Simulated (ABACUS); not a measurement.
## A series of single points on Pr

System: Pr (1 atom in the cell).
Method: Kohn-Sham DFT of a periodic cell, PBE, PseudoDojo NC SR 0.4.1 PBE standard, lanthanides 3+ (f in core), spin-polarised (ABACUS 3.10.1).

The 7 runs differ only in the geometry, by an even scaling of the cell at fixed fractional positions. The structure derives from a Materials Project entry.

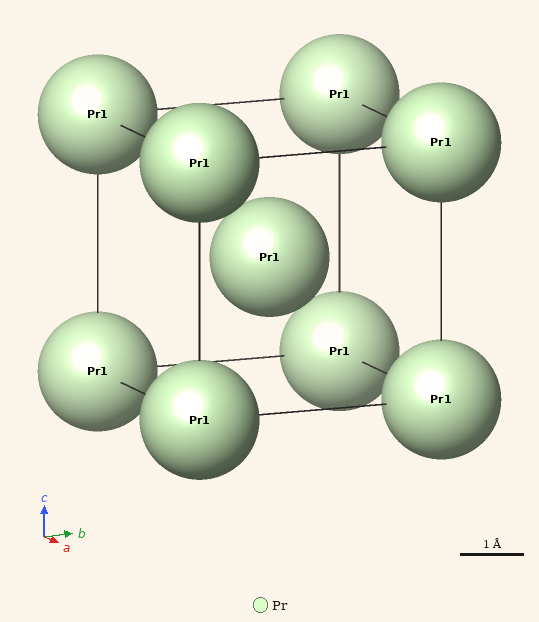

Figure 1. The structure of run 4 (spheres-only view of the cell 2 times as large as that of the calculation, set on its symmetry axes, seen slightly off an axis; atoms are numbered from 1 in the order of the input).

**Input file of run 4**
```
INPUT_PARAMETERS
suffix              Pr
calculation         scf
basis_type          lcao
pseudo_dir          ./
orbital_dir         ./
symmetry            1
dft_functional      pbe
ecutwfc             100
pseudo_rcut         10
nspin               2
nbands              10
ks_solver           genelpa
smearing_method     fd
smearing_sigma      0.00367493
scf_thr             1e-07
scf_nmax            100
mixing_type         broyden
mixing_beta         0.4
cal_force           1
cal_stress          1
out_mul             1
```

**File STRU of run 4**
```
ATOMIC_SPECIES
Pr 140.9077 Pr.upf

NUMERICAL_ORBITAL
Pr_confined-atom_8au_3s2p2d1f.orb

LATTICE_CONSTANT
1.8897261246

LATTICE_VECTORS
-2.0973721543 2.0973721543 2.0973721543
2.0973721543 -2.0973721543 2.0973721543
2.0973721543 2.0973721543 -2.0973721543

ATOMIC_POSITIONS
Direct

Pr
0.0
1
0.0000000000 0.0000000000 0.0000000000 1 1 1 mag 0
```

**File KPT of run 4**
```
K_POINTS
0
Gamma
9 9 9 0 0 0
```

Command:
```bash
OMP_NUM_THREADS=1 mpirun -np 4 abacus > log
```

Run 5 differs from it as follows:
```diff
--2.0973721543 2.0973721543 2.0973721543
-2.0973721543 -2.0973721543 2.0973721543
-2.0973721543 2.0973721543 -2.0973721543
+-2.1112624409 2.1112624409 2.1112624409
+2.1112624409 -2.1112624409 2.1112624409
+2.1112624409 2.1112624409 -2.1112624409
```

**Results, with one run withheld**

```csv
run,volume per atom (Å³),"free energy per atom, from the lowest run given (meV)",pressure (GPa)
1,34.691,7.63,1.60
2,35.429,2.08,0.82
3,36.167,0.00,0.10
4,36.905,1.11,−0.57
5,37.643,?,?
6,38.381,12.02,−1.76
7,39.119,21.34,−2.28
```

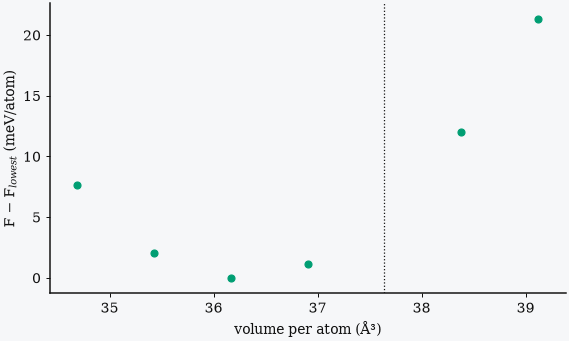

Figure 2. Free energy per atom of the runs given; the dotted line marks run 5.

What should run 5 give?

A cubic polynomial in V^(−2/3) (the Birch–Murnaghan form), fitted to the 6 runs given, misses them by at most 0.01 meV per atom. With x = V^(−2/3) − 0.09051 Å⁻², it reads F = 0.56201 − 1576.6 x + 1.0471e+06 x² − 5.9835e+06 x³ (meV per atom). At run 5 it gives 5.20 meV per atom, and the run itself gives 5.21. The slope of the fit gives a pressure −dF/dV of −1.19 GPa there, and the run prints −1.19 GPa. The fit has its minimum at 36.268 Å³ per atom, where V d²F/dV² gives 33.8 GPa: the bulk modulus at this level, since symmetry fixes the shape and the positions.

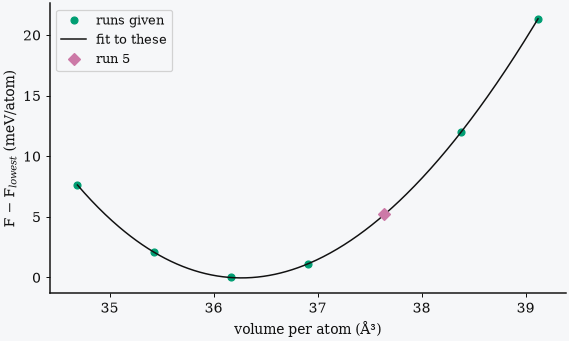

Figure 3. The fit and the withheld run.

**Some lines of the output (run 5)**
```
[...]
 E_Fermi        0.7537824040         10.2557357470
 E_Fermi        0.7540388716         10.2592251675
 E_Fermi        0.7540626672         10.2595489235
 E_Fermi        0.7540726409         10.2596846227
 E_Fermi        0.7540768082         10.2597413211
 E_Fermi        0.7540770190         10.2597441888
 E_Fermi        0.7540766011         10.2597385035
 E_Fermi        0.7540763737         10.2597354091
 E_KS(sigma->0) -73.6799442878       -1002.4670706363
 E_Fermi        0.7540764291         10.2597361630
 final etot is -1002.4773245 eV
 EFERMI = 10.259736163 eV
 TOTAL-PRESSURE: -11.907560 KBAR
 !FINAL_ETOT_IS -1002.4773245165614526 eV
```

Notes: Points of doubt noted for this run: f electrons in core; home made orbitals.

Wall time of the runs: PBE equation of state (6 runs), 8.8 to 9.9 s each; PBE single point, 9.3 s. They ran on 4 MPI ranks of AMD EPYC 7B13 (Zen 3). This isn't a like-for-like benchmark. The hosts were shared, so the times are rough.
